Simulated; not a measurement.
# Run report: NaCu$_{2}$O$_{2}$, band-structure calculation (part 2 of 2)

The same run, continued: NaCu$_{2}$O$_{2}$ (Pnma, 20 atoms in the cell); DFT PBE, scalar-relativistic, plane waves, PAW, spin-polarised; cutoff 420 eV, 6×12×4 k-mesh, Gaussian smearing of 0.05 eV, collinear spins. The structure derives from an entry of the Crystallography Open Database.

Geometry of the input (Å; fractional positions):
```
6.2025  0.0000  0.0000
0.0000  2.9831  0.0000
0.0000  0.0000  13.5392
Na 0.6655  0.2500  0.5753
Na 0.8345  0.7500  0.0753
Na 0.1655  0.2500  0.9247
Na 0.3345  0.7500  0.4247
Cu 0.1502  0.2500  0.6174
Cu 0.3498  0.7500  0.1174
Cu 0.6502  0.2500  0.8826
Cu 0.8498  0.7500  0.3826
Cu 0.5953  0.2500  0.2590
Cu 0.9047  0.7500  0.7590
Cu 0.0953  0.2500  0.2410
Cu 0.4047  0.7500  0.7410
O  0.6328  0.2500  0.3957
O  0.8672  0.7500  0.8957
O  0.1328  0.2500  0.1043
O  0.3672  0.7500  0.6043
O  0.0623  0.2500  0.3762
O  0.4377  0.7500  0.8762
O  0.5623  0.2500  0.1238
O  0.9377  0.7500  0.6238
```

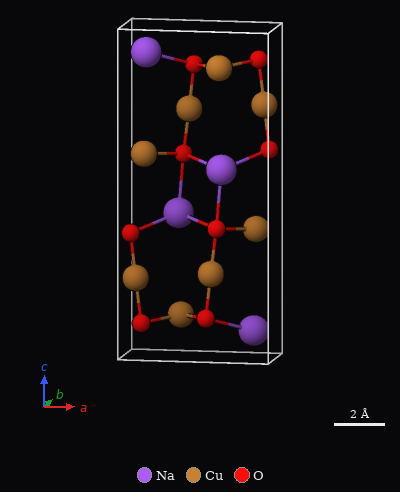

The input geometry (ball-and-stick view of the cell of the calculation, seen slightly off an axis).

The program's output, continued:
```
  k-point 1 ↑: bands = ["-104.2763", "-104.2763", "-103.5788", "-103.5788", "-103.3231", "-103.3230", "-103.3127", "-103.3127", "-61.8668", "-61.8668", "-61.8437", "-61.8437", "-61.1934", "-61.1934", "-60.9851", "-60.9851", "-60.9650", "-60.9650", "-60.9278", "-60.9278", "-60.8828", "-60.8827", "-60.8717", "-60.8717", "-60.6190", "-60.6190", "-60.6124", "-60.6124", "-60.6085", "-60.6085", "-60.6035", "-60.6035", "-42.2979", "-42.2979", "-42.2915", "-42.2915", "-14.2819", "-14.2816", "-14.2652", "-14.2649",
      "-14.2316", "-14.2313", "-14.2022", "-14.2019", "-14.1646", "-14.1646", "-14.1532", "-14.1532", "-10.1147", "-10.0791", "-9.7321", "-9.6934", "-9.4222", "-9.4196", "-9.0372", "-9.0335", "2.4673", "2.4737", "2.6833", "2.7031", "2.8050", "3.0161", "3.2803", "3.2928", "3.3843", "3.3856", "4.1562", "4.2402", "4.2417", "4.4065", "4.4721", "4.5812", "4.8512", "4.8555", "5.1864", "5.1997", "5.2491", "5.2752", "5.7257", "5.7394",
      "5.8964", "5.8994", "5.9885", "6.0233", "6.0274", "6.0801", "6.0921", "6.1033", "6.1829", "6.2375", "6.2799", "6.2964", "6.3972", "6.4042", "6.4087", "6.4125", "6.4653", "6.5005", "6.7394", "6.7421", "6.8040", "6.8042", "6.9097", "6.9142", "7.0146", "7.0150", "7.0960", "7.1675", "7.5211", "7.5838", "7.7343", "7.7548", "7.7679", "7.7978", "8.0207", "8.0251", "8.6771", "8.6791", "9.6789", "9.6833",
      "10.0255", "10.5160", "10.5296", "10.8154", "11.7860", "12.7196", "12.8749", "13.1881", "14.1550", "14.5919", "14.9331", "15.3919", "15.5896", "16.3807", "17.0237", "17.0897", "17.2544", "18.0467", "18.2606", "19.0568", "20.1355", "20.1477", "20.2019", "20.4051", "20.8828", "21.0394", "21.2497", "21.3809", "21.3964", "21.3967", "21.5943", "22.7788", "23.4189", "23.8385", "23.8745", "24.0434", "24.0514", "24.3475", "24.3956", "24.4811",
      "24.6269", "24.6478", "24.7784", "24.9283", "25.1410", "25.6473", "25.7212", "25.8331", "25.9466", "26.0304", "26.2389", "26.4147", "26.5328", "26.7157", "27.1187", "27.1854", "28.0041", "28.2572", "28.2806", "28.3259", "28.3489", "28.7177", "28.8057", "29.0390", "29.0432", "29.4060", "29.4700", "29.6777", "29.8089", "29.8946", "30.3399"]
  k-point 2 ↑: bands = ["-104.2763", "-104.2763", "-103.5788", "-103.5788", "-103.3230", "-103.3230", "-103.3127", "-103.3127", "-61.8668", "-61.8668", "-61.8437", "-61.8437", "-61.1934", "-61.1934", "-60.9851", "-60.9851", "-60.9650", "-60.9650", "-60.9278", "-60.9278", "-60.8828", "-60.8828", "-60.8717", "-60.8717", "-60.6190", "-60.6190", "-60.6124", "-60.6124", "-60.6085", "-60.6085", "-60.6035", "-60.6035", "-42.2979", "-42.2979", "-42.2915", "-42.2915", "-14.2817", "-14.2817", "-14.2650", "-14.2650",
      "-14.2314", "-14.2314", "-14.2020", "-14.2020", "-14.1646", "-14.1646", "-14.1532", "-14.1532", "-10.0978", "-10.0978", "-9.7119", "-9.7119", "-9.4209", "-9.4209", "-9.0353", "-9.0353", "2.4682", "2.4682", "2.7144", "2.7144", "2.8779", "2.8779", "3.2819", "3.2819", "3.3850", "3.3850", "4.2409", "4.2409", "4.3625", "4.3625", "4.4607", "4.4607", "4.8566", "4.8566", "5.1929", "5.1929", "5.2617", "5.2617", "5.7311", "5.7311",
      "5.8980", "5.8980", "6.0050", "6.0050", "6.0475", "6.0475", "6.0987", "6.0987", "6.2102", "6.2102", "6.2903", "6.2903", "6.4025", "6.4025", "6.4105", "6.4105", "6.4861", "6.4861", "6.7417", "6.7417", "6.8041", "6.8041", "6.9120", "6.9120", "7.0148", "7.0148", "7.1360", "7.1360", "7.5312", "7.5312", "7.7614", "7.7614", "7.7763", "7.7763", "8.0257", "8.0257", "8.6781", "8.6781", "9.6812", "9.6812",
      "10.2837", "10.2837", "10.6022", "10.6022", "12.2964", "12.2964", "12.9751", "12.9751", "14.6373", "14.6373", "14.8529", "14.8529", "16.0110", "16.0110", "17.1095", "17.1095", "17.8140", "17.8140", "18.3902", "18.3902", "20.1727", "20.1727", "20.3866", "20.3866", "21.0202", "21.0202", "21.3886", "21.3886", "21.4010", "21.4010", "22.0321", "22.0321", "23.4134", "23.4134", "23.9511", "23.9511", "24.3497", "24.3497", "24.4317", "24.4317",
      "24.7901", "24.7901", "25.0220", "25.0220", "25.2775", "25.2775", "25.8739", "25.8739", "26.0208", "26.0208", "26.1108", "26.1108", "26.4464", "26.4464", "27.1629", "27.1629", "28.2466", "28.2466", "28.2792", "28.2792", "28.8592", "28.8592", "29.0230", "29.0230", "29.1826", "29.1826", "29.6098", "29.6098", "29.6835", "29.6835", "30.2285"]
  k-point 83 ↓: bands = ["-104.2758", "-104.2758", "-103.5783", "-103.5783", "-103.3227", "-103.3227", "-103.3123", "-103.3123", "-61.8757", "-61.8757", "-61.8427", "-61.8427", "-61.1927", "-61.1927", "-60.9948", "-60.9948", "-60.9635", "-60.9635", "-60.9262", "-60.9262", "-60.8829", "-60.8829", "-60.8714", "-60.8714", "-60.6268", "-60.6268", "-60.6163", "-60.6163", "-60.6113", "-60.6113", "-60.6034", "-60.6034", "-42.2846", "-42.2846", "-42.2799", "-42.2799", "-14.3535", "-14.3535", "-14.3452", "-14.3452",
      "-14.2296", "-14.2296", "-14.2268", "-14.2268", "-14.1800", "-14.1800", "-14.1733", "-14.1733", "-9.5461", "-9.5461", "-9.3420", "-9.3420", "-9.1344", "-9.1344", "-8.9146", "-8.9146", "2.5129", "2.5129", "2.7469", "2.7469", "3.3329", "3.3329", "3.3808", "3.3808", "3.6245", "3.6245", "3.8378", "3.8378", "3.9059", "3.9059", "4.0394", "4.0394", "4.4017", "4.4017", "4.6396", "4.6396", "4.9492", "4.9492", "4.9727", "4.9727",
      "5.7577", "5.7577", "5.7913", "5.7913", "6.0619", "6.0619", "6.1598", "6.1598", "6.3528", "6.3528", "6.5128", "6.5128", "6.5596", "6.5596", "6.5958", "6.5958", "6.6565", "6.6565", "6.7531", "6.7531", "6.8423", "6.8423", "6.9192", "6.9192", "7.1439", "7.1439", "7.2138", "7.2138", "7.3923", "7.3923", "7.4384", "7.4384", "8.1944", "8.1944", "8.2708", "8.2708", "8.3969", "8.3969", "9.1896", "9.1896",
      "11.4336", "11.4336", "11.4414", "11.4414", "13.6828", "13.6828", "13.6874", "13.6874", "14.8923", "14.8923", "14.9706", "14.9706", "16.8362", "16.8362", "16.8608", "16.8608", "17.3376", "17.3376", "17.3504", "17.3504", "18.6755", "18.6755", "18.6865", "18.6865", "19.4489", "19.4489", "19.4863", "19.4863", "20.3987", "20.3987", "20.4274", "20.4274", "21.2191", "21.2191", "21.2619", "21.2619", "22.4731", "22.4731", "22.4794", "22.4794",
      "23.1821", "23.1821", "23.2238", "23.2238", "24.2026", "24.2026", "24.2271", "24.2271", "25.3876", "25.3876", "25.4021", "25.4021", "26.5462", "26.5462", "26.5691", "26.5691", "27.2105", "27.2105", "27.2327", "27.2327", "28.5272", "28.5272", "28.5403", "28.5403", "29.3634", "29.3634", "29.3723", "29.3723", "30.6984", "30.6984", "30.7606"]
--- Löwdin populations: 20 sites ---
  site symbol       q [e]    m [muB]
     0     Na      8.2876     0.0059
     1     Na      8.2876     0.0059
     2     Na      8.2876    -0.0059
     3     Na      8.2876    -0.0059
     4     Cu     18.0293     0.4488
     5     Cu     18.0293     0.4488
     6     Cu     18.0293    -0.4488
     7     Cu     18.0293    -0.4488
     8     Cu     18.4449     0.0054
     9     Cu     18.4449     0.0054
    10     Cu     18.4449    -0.0054
    11     Cu     18.4449    -0.0054
    12      O      6.9929    -0.2302
    13      O      6.9929    -0.2302
    14      O      6.9929     0.2302
    15      O      6.9929     0.2302
    16      O      6.9735    -0.2531
    17      O      6.9735    -0.2531
    18      O      6.9735     0.2531
    19      O      6.9735     0.2531
  spilling = 0.004608 (of n_electrons = 236.000000)
```

File populations.tsv:
```
# site	symbol	l	j	q_up	q_dn
# orbitals = lowdin
# n_electrons = 236.000000
# spilling = 0.004608
0	Na	0_2S	-	0.992502	0.992429
0	Na	0_3S	-	0.155771	0.150306
0	Na	1_2P	-	2.998457	2.998089
1	Na	0_2S	-	0.992502	0.992429
1	Na	0_3S	-	0.155771	0.150306
1	Na	1_2P	-	2.998457	2.998089
2	Na	0_2S	-	0.992429	0.992502
2	Na	0_3S	-	0.150306	0.155771
2	Na	1_2P	-	2.998089	2.998457
3	Na	0_2S	-	0.992429	0.992502
3	Na	0_3S	-	0.150306	0.155771
3	Na	1_2P	-	2.998089	2.998457
4	Cu	0_3S	-	0.998124	0.998131
4	Cu	0_4S	-	0.296519	0.315325
4	Cu	1_3P	-	2.999243	2.999259
4	Cu	2_3D	-	4.945183	4.477516
5	Cu	0_3S	-	0.998124	0.998131
5	Cu	0_4S	-	0.296519	0.315325
5	Cu	1_3P	-	2.999243	2.999259
5	Cu	2_3D	-	4.945183	4.477516
6	Cu	0_3S	-	0.998131	0.998124
6	Cu	0_4S	-	0.315325	0.296519
6	Cu	1_3P	-	2.999259	2.999243
6	Cu	2_3D	-	4.477516	4.945183
7	Cu	0_3S	-	0.998131	0.998124
7	Cu	0_4S	-	0.315325	0.296519
7	Cu	1_3P	-	2.999259	2.999243
7	Cu	2_3D	-	4.477516	4.945183
8	Cu	0_3S	-	0.998154	0.998152
8	Cu	0_4S	-	0.407401	0.408184
8	Cu	1_3P	-	2.999255	2.999241
8	Cu	2_3D	-	4.820338	4.814216
9	Cu	0_3S	-	0.998154	0.998152
9	Cu	0_4S	-	0.407401	0.408184
9	Cu	1_3P	-	2.999255	2.999241
9	Cu	2_3D	-	4.820338	4.814216
10	Cu	0_3S	-	0.998152	0.998154
10	Cu	0_4S	-	0.408184	0.407401
10	Cu	1_3P	-	2.999241	2.999255
10	Cu	2_3D	-	4.814216	4.820338
11	Cu	0_3S	-	0.998152	0.998154
11	Cu	0_4S	-	0.408184	0.407401
11	Cu	1_3P	-	2.999241	2.999255
11	Cu	2_3D	-	4.814216	4.820338
12	O	0_2S	-	0.914052	0.925381
12	O	1_2P	-	2.467283	2.686174
13	O	0_2S	-	0.914052	0.925381
13	O	1_2P	-	2.467283	2.686174
14	O	0_2S	-	0.925381	0.914052
14	O	1_2P	-	2.686174	2.467283
15	O	0_2S	-	0.925381	0.914052
15	O	1_2P	-	2.686174	2.467283
16	O	0_2S	-	0.913642	0.926553
16	O	1_2P	-	2.446550	2.686725
17	O	0_2S	-	0.913642	0.926553
17	O	1_2P	-	2.446550	2.686725
18	O	0_2S	-	0.926553	0.913642
18	O	1_2P	-	2.686725	2.446550
19	O	0_2S	-	0.926553	0.913642
19	O	1_2P	-	2.686725	2.446550
```

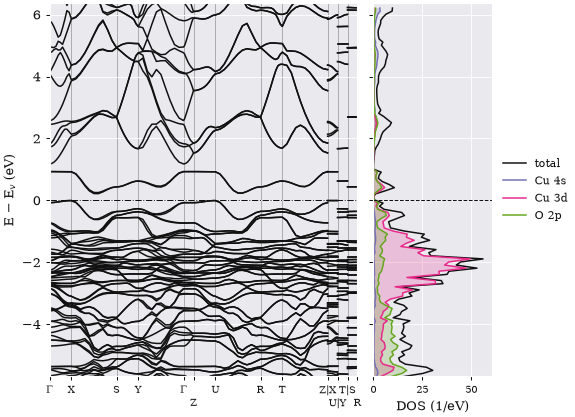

Band structure along Γ–X–S–Y–Γ–Z–U–R–T–Z|X–U|Y–T|S–R and density of states (projected on Löwdin-orthogonalised atomic shells), with energies from the valence-band top. There is a gap of 0.22 eV on this path, indirect, from X to between X and S.

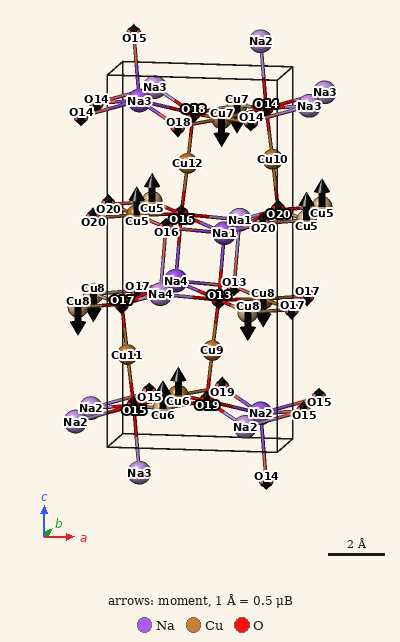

Magnetic moments of the sites as black arrows (ball-and-stick view of the cell of the calculation, seen slightly off an axis; neighbours outside the cell are drawn fainter; atoms are numbered from 1 in the order of the input); small moments hardly show. The run is collinear, so the axis drawn is arbitrary. Site moments: Cu5, Cu6 (0.52 μB); Cu7, Cu8 (−0.52 μB); O17, O18 (−0.19 μB); O19, O20 (0.19 μB); O13, O14 (−0.18 μB); O15, O16 (0.18 μB). They are counted near the atoms and needn't add up to the moment of the cell.

Results in brief:

- outcome: converged
- space group (tolerance 0.01 Å): Pnma (62)
- electrons treated: 236
- free energy: −63483.4750 eV
- Fermi energy: 8.863 eV
- gap on the k-point mesh: 0.22 eV
- gap on the band path: 0.22 eV
- net moment of the cell: 0.00 μB
- integrated absolute moment: 4.11 μB
- pressure: 0.00 GPa
- largest force (length of the vector): 0.001 eV/Å
- wall time: 11 min (CPU time 84 min)
- peak memory: 11 GiB

Remarks:

The program warns: no lower state was ruled out. Semilocal DFT without U tends to delocalise the d electrons of such compounds and to underestimate the gap.

Hardware: 8 threads of AMD EPYC 7R43 (Zen 3). The host was shared with other jobs. The program was a development build.
